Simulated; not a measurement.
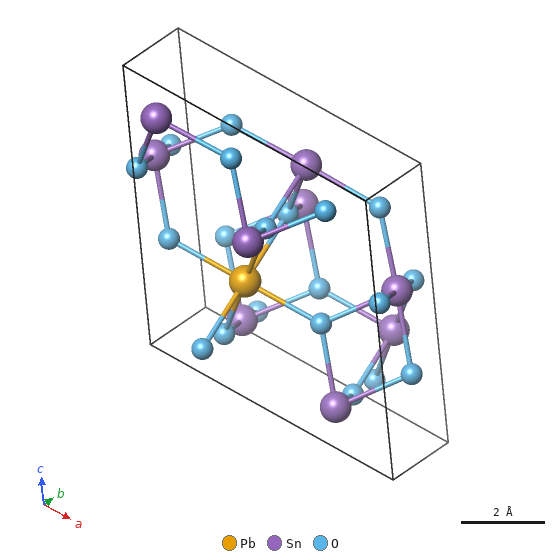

Ball-and-stick representation of a periodic structure, projected slightly off an axis. The supercell is drawn as a box. The host is SnO2, in a cell of 24 sites, and the cell is neutral.

**Spot the defect.**

Lead on a tin site (a substitutional impurity). It is bonded to six O in a distorted octahedral arrangement at about 2.1 Å.

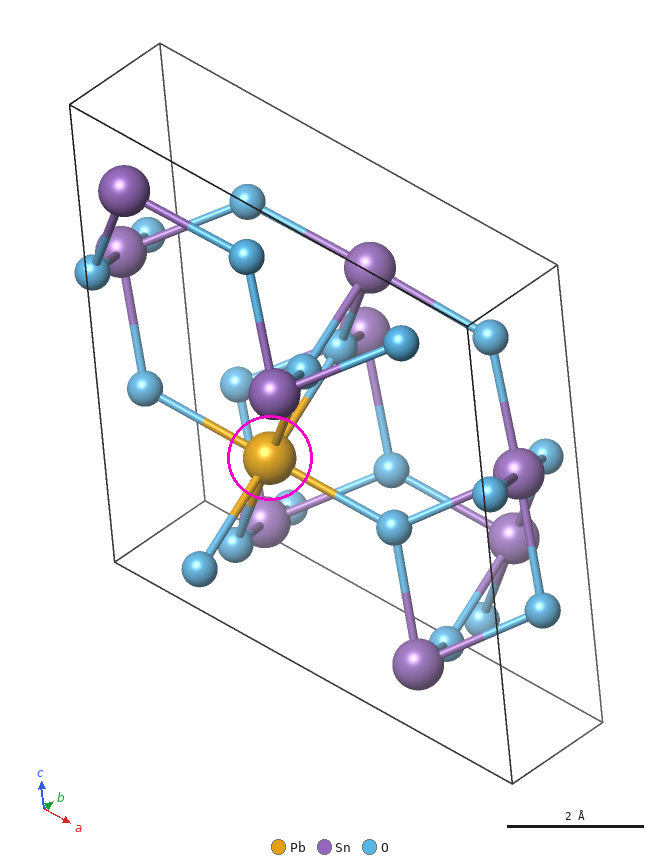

The same cell with a ring at the defect's site.

The atoms were relaxed in the host's cell with DFT PBEsol, scalar-relativistic, plane waves, PAW.

The PBEsol relaxation behind this (24 atoms in its input) needed 16 s (wall time) on 8 threads of Arm Neoverse V2, with a peak memory of 1.6 GiB. The machine was shared, so the time is rough. The program was a development build.
